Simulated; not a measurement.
The calculation's input:

```
crystal:
  lattice:
    - [4.511786, 0.0, 0.0]
    - [0.0, 5.503327, 0.0]
    - [-0.175718, 0.0, 4.698122]
  atoms:
    - { symbol: B, position: [0.844066, 0.121996, 0.160034] }
    - { symbol: B, position: [0.155934, 0.621996, 0.839966] }
    - { symbol: H, position: [0.765808, 0.365439, 0.527956] }
    - { symbol: H, position: [0.234192, 0.865439, 0.472044] }
    - { symbol: H, position: [0.477742, 0.355489, 0.298868] }
    - { symbol: H, position: [0.522258, 0.855489, 0.701132] }
    - { symbol: H, position: [0.774135, 0.511937, 0.224089] }
    - { symbol: H, position: [0.225865, 0.011937, 0.775911] }
    - { symbol: H, position: [0.775731, 0.134492, 0.90762] }
    - { symbol: H, position: [0.224269, 0.634492, 0.09238] }
    - { symbol: H, position: [0.112498, 0.130054, 0.19109] }
    - { symbol: H, position: [0.887502, 0.630054, 0.80891] }
    - { symbol: H, position: [0.745623, 0.936612, 0.262727] }
    - { symbol: H, position: [0.254377, 0.436612, 0.737273] }
    - { symbol: "N", position: [0.706349, 0.352321, 0.314474] }
    - { symbol: "N", position: [0.293651, 0.852321, 0.685526] }
basis:
  ecutwfc: 420
  fft_grid_basis: typed
kpoints:
  mp_grid: { grid: [6, 6, 6] }
hamiltonian:
  xc: lda
  pseudopotentials: { kind: paw }
scf:
  occupations: { method: gaussian, width: 0.05 }
  n_extra_bands: 16
output:
  forces: true
  stress: false
  eigenvalues: true
  bader: false
  write_density: false
  volumetric_format: npy
  band_densities:
    - { e_range: [-3.39, -2.78] }
    - { e_range: [2.78, 3.39] }
    - { e_range: [-4.11, -2.76] }
    - { e_range: [-6.48, -4.97] }
    - { e_range: [-9.99, -8.49] }
    - { e_range: [-19.21, -18.94] }
  dos:
    e_range: [-30, 8]
    de: 0.02
    method: { smearing: { sigma: 0.03, scheme: gaussian } }
    projected: { site_lists: { B: [B], H: [H], "N": ["N"] } }
checkpoint:
  read: start.run
  write: ck
  compress: false
  write_wavefunctions: false
  write_every: 100000
```

Command:

```sh
dft run input.yaml --threads 4 --pin off --max-ram 8192MiB --backend cpu --events-out ev --progress --plain --runs-dir out
```

The picture shows the conventional cell (a = 4.51 Å, b = 5.50 Å, c = 4.70 Å, α = 90.00°, β = 92.14°, γ = 90.00°).

Space group P2_1; not relaxed (largest force 0.6 eV/Å). The cell comes from a database of computed structures, not from a measurement.

Theory: DFT LDA, scalar-relativistic, plane waves, PAW.

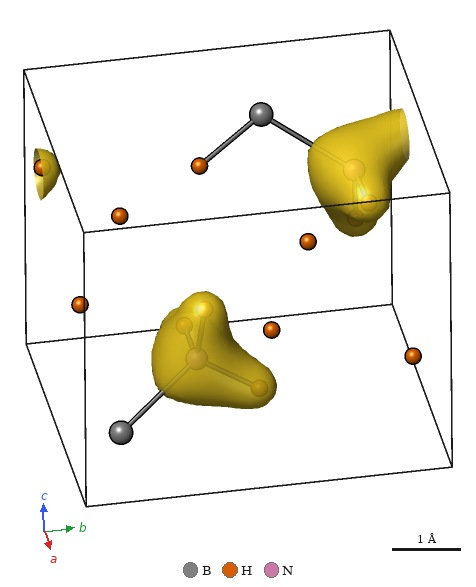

BH6N. Density of the Kohn–Sham states from −7.2 to −5.7 eV about the valence-band maximum (a separate group of bands), scaled to one electron a cell: yellow surface at 0.05 1/Å³, in the conventional cell seen at an oblique angle.

The plotted fields are those of the smooth pseudo-waves, so they aren't physical inside the PAW spheres.

**What is the character of these states?**

Projected on a minimal set of atomic orbitals (Löwdin), they are N 2p (55 %), H 1s (30 %) and B 2s (10 %).
- In space (atomic cells sized by Bader volumes) the density divides as N about 50 %, H about 45 % and B little.
- The group holds 12 electrons when full, in the cell of the calculation (16 atoms).

The run took 12 s on 4 threads of Arm Neoverse N1, on a shared host, peak memory 0.51 GiB.
